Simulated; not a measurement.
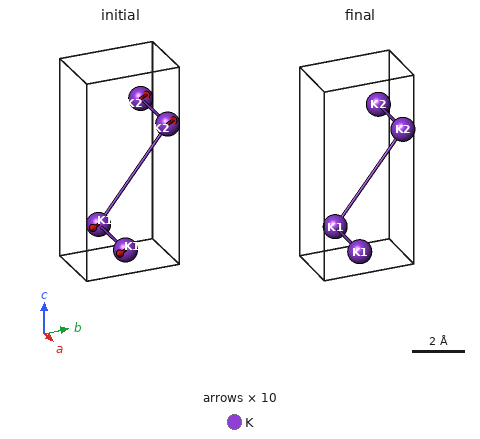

The structure of solid K (set up in Cmcm) before (left) and after (right) a relaxation, at one scale. The red arrows give the displacements (the part carried along by the change of the cell is left out), magnified 10 times.

The picture is a ball-and-stick view of the cell of the calculation, repeated 2 × 1 × 1 with one cell outlined, seen slightly off an axis.

Theory: DFT PBE+D3(BJ), scalar-relativistic, plane waves, PAW. Set-up: plane-wave cutoff 420 eV; k-point mesh 10 × 10 × 6; occupations gaussian; smearing width 0.1 eV; no spin polarisation; cell and atoms relaxed; force threshold 0.005 eV/Å; at most 80 steps.

Q: Describe what moved and what it gained.

A: Over 6 accepted moves (7 points after the start) the energy falls by 10.4 meV per atom. Largest force component: 0.0017 eV/Å at the start, 0.0014 eV/Å at the end. Pressure: −0.37 GPa at the start and −0.02 GPa at the end. The SCF was repeated once at an unchanged geometry on a basis and grid sized afresh for the cell, which shifted the energy by less than 0.05 meV per atom at most. The largest moves relative to the cell, 0.097 Å, are those of K1 and K2. K1 goes along [1 −1 0]. Cell: a = b 4.725 → 4.621 Å (−2.2 %), c 7.812 → 7.478 Å (−4.3 %), γ 117.9° → 119.7°. Volume −10.0 %. Near-neighbour distances that change, for instance: K1–K2 4.867 → 4.595 Å, K1–K2 (another image) 4.744 → 4.596 Å, K1–K1 4.725 → 4.621 Å. The space group, which depends on the tolerance, stays Cmcm (No. 63).

Cost: a run of the PBE+D3(BJ) cell relaxation behind this (2 atoms in its input) took 1.8 min on one thread of Arm Neoverse V2. The command was `dft run input.yaml --threads 1 --pin off --max-ram 2560MiB --backend cpu --events-out ev --progress --plain --runs-dir out`. The host was shared with other jobs. The program was a development build.
